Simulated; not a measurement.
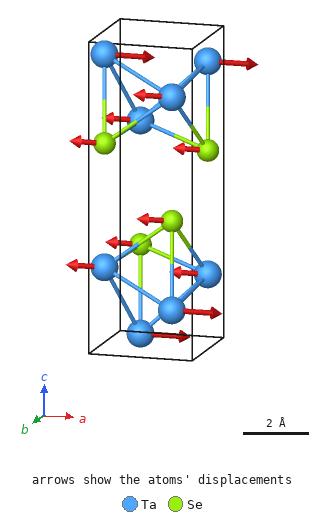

One vibrational mode of solid Ta$_{2}$Se at the zone centre. The red arrows give the relative displacements of the atoms. The picture is a ball-and-stick view of the cell of the calculation, seen from a free direction.

The calculation used DFT PBEsol, scalar-relativistic, plane waves, PAW.

The input:
```yaml
crystal:
  lattice:
    - [3.352522446, 0.0, 0.0]
    - [0.0, 3.352522446, 0.0]
    - [0.0, 0.0, 9.9305025266]
  atoms:
    - { symbol: Ta, position: [0.5, 0.0, 0.7597729894] }
    - { symbol: Ta, position: [0.0, 0.5, 0.2402270106] }
    - { symbol: Ta, position: [0.5, 0.0, 0.0762464358] }
    - { symbol: Ta, position: [0.0, 0.5, 0.9237535642] }
    - { symbol: Se, position: [0.5, 0.0, 0.3622460956] }
    - { symbol: Se, position: [0.0, 0.5, 0.6377539044] }
basis:
  ecutwfc: 420
kpoints:
  mp_grid: { grid: [10, 10, 4] }
hamiltonian:
  xc: pbesol
scf:
  occupations: { method: fermi_dirac, width: 0.15 }
output:
  eigenvalues: true
phonons:
  method: dfpt
  eigenvectors: true
```

Command:
```bash
dft run input.yaml --threads 2 --pin off --max-ram 7168MiB --backend cpu --events-out ev --progress --plain --runs-dir out
```

The frequencies depend somewhat on the k-mesh and the smearing.

> What mode is this, and where does it lie in the spectrum?

This is the E_u mode (doubly degenerate; one member of the set is drawn) at 92 cm⁻¹, optical level 2 of 9, counted from below (close levels taken together), infrared-active by symmetry. All motion is along a; the kinetic energy is shared as Ta 89 %, Se 11 %. In this calculation the crystal has no gap, so free carriers would screen its infrared response.

Cost: the PBEsol phonon run behind this took 4.1 min on 2 threads of Arm Neoverse V1, with a peak memory of 2 GiB. The host was shared, so the time is rough. The program was a development build.
